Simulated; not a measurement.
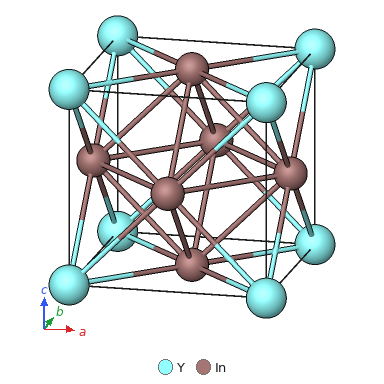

System: YIn₃, space group Pm-3m (No. 221). The picture shows the conventional cell.

The given structure:
```xyz
4
Lattice="4.6000 0.0000 0.0000 0.0000 4.6000 0.0000 0.0000 0.0000 4.6000" Properties=species:S:1:pos:R:3 pbc="T T T"
Y     0.0000    0.0000    0.0000
In    0.0000    2.3000    2.3000
In    2.3000    0.0000    2.3000
In    2.3000    2.3000    0.0000
```

How it was computed, with an electronic-structure code: periodic Kohn-Sham DFT of a crystal at fixed atoms, scaled to the stated factor times the given cell; pressure positive in compression. Level: PBEsol.

- method: all-electron PAW
- relativity: scalar
- k mesh: 8×8×8
- occupations: Fermi–Dirac
- smearing width: 0.08 eV
- nucleus: Gaussian

V(given) is 24.33 Å³/atom.

Predict the pressure against V/V(given). The V/V(given) takes the values 0.96, 0.99, 1.02, 1.06.

The pressure falls from 1.299 GPa at V/V(given) 0.96 to −4.178 GPa at 1.06, and changes sign near 0.98.

| V/V(given) | pressure (GPa) |
| --- | --- |
| 0.96 | 1.299 |
| 0.99 | −0.687 |
| 1.02 | −2.358 |
| 1.06 | −4.178 |

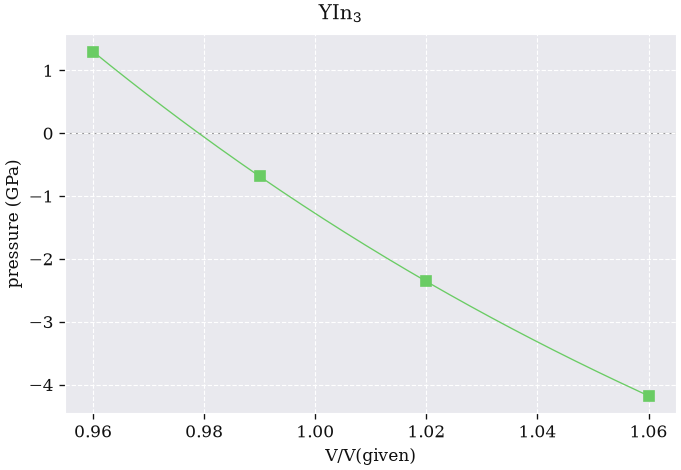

Limits of the calculation: field gradient without spin-orbit coupling on heavy atoms; no gap: field gradients move with the k mesh.

Run times: 4 timed runs behind this (inputs of 4 atoms) took 15 to 17 s of wall time each, on one thread of Arm Neoverse V1. Launch command: `dft run input.yaml --threads 1 --pin off --max-ram 4096MiB --backend cpu --events-out ev --progress --plain --runs-dir out`. The hosts were shared with other jobs. The program was a development build.
